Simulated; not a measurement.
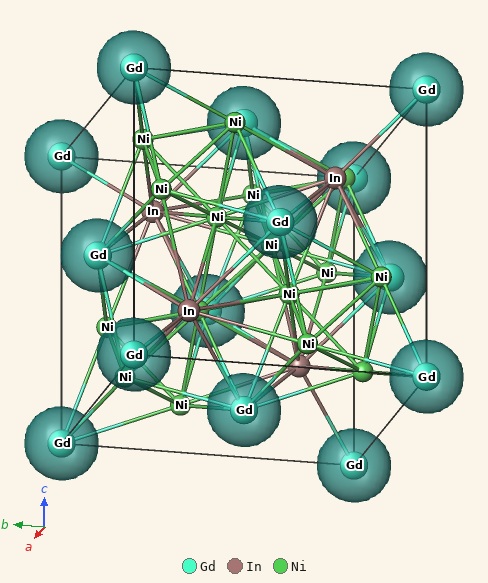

GdInNi4. Isosurfaces of the magnetisation density (up minus down) at +0.3 (teal) and −0.3 e/Å³ (pink), seen at an oblique angle. Sticks mark near contacts.

Space group F-43m; a cell that goes back to a database of computed crystals (as listed there, or changed since), not necessarily the ambient phase; spin-polarised.

Method: DFT PBEsol, scalar-relativistic, plane waves, PAW.

The density is the valence pseudo-density of a PAW calculation; it isn't the true density close to the nuclei.

```yaml
crystal:
  lattice:
    - [6.96474, 0.00000, 0.00000]
    - [0.00000, 6.96474, 0.00000]
    - [0.00000, 0.00000, 6.96474]
  atoms:
    - { symbol: Gd, position: [0.50000, 0.50000, 0.00000] }
    - { symbol: Gd, position: [0.00000, 0.00000, 0.00000] }
    - { symbol: Gd, position: [0.00000, 0.50000, 0.50000] }
    - { symbol: Gd, position: [0.50000, 0.00000, 0.50000] }
    - { symbol: In, position: [0.75000, 0.25000, 0.25000] }
    - { symbol: In, position: [0.25000, 0.75000, 0.25000] }
    - { symbol: In, position: [0.25000, 0.25000, 0.75000] }
    - { symbol: In, position: [0.75000, 0.75000, 0.75000] }
    - { symbol: Ni, position: [0.62398, 0.12398, 0.87602] }
    - { symbol: Ni, position: [0.12398, 0.62398, 0.87602] }
    - { symbol: Ni, position: [0.12398, 0.12398, 0.37602] }
    - { symbol: Ni, position: [0.62398, 0.62398, 0.37602] }
    - { symbol: Ni, position: [0.62398, 0.87602, 0.12398] }
    - { symbol: Ni, position: [0.12398, 0.37602, 0.12398] }
    - { symbol: Ni, position: [0.12398, 0.87602, 0.62398] }
    - { symbol: Ni, position: [0.62398, 0.37602, 0.62398] }
    - { symbol: Ni, position: [0.37602, 0.87602, 0.87602] }
    - { symbol: Ni, position: [0.87602, 0.37602, 0.87602] }
    - { symbol: Ni, position: [0.87602, 0.87602, 0.37602] }
    - { symbol: Ni, position: [0.37602, 0.37602, 0.37602] }
    - { symbol: Ni, position: [0.37602, 0.12398, 0.12398] }
    - { symbol: Ni, position: [0.87602, 0.62398, 0.12398] }
    - { symbol: Ni, position: [0.87602, 0.12398, 0.62398] }
    - { symbol: Ni, position: [0.37602, 0.62398, 0.62398] }
```

> Where is the spin, and how is it ordered?

The largest spin moments sit on Gd: +6.9 μB (×4) in one cell of 24 atoms: parallel moments (a ferromagnetic arrangement) in this solution. The cell of the calculation (24 atoms) carries 27.7 μB of net spin moment. Only one sign reaches the isovalue.

The PBEsol single point behind this (24 atoms in its input) took 36 s on 8 threads of Arm Neoverse V2, with a peak memory of 3.1 GiB. Launch command: `dft run input.yaml --threads 8 --pin off --max-ram 14336MiB --backend cpu --events-out ev --progress --plain --runs-dir out`. The host was shared, and the program was a development build.
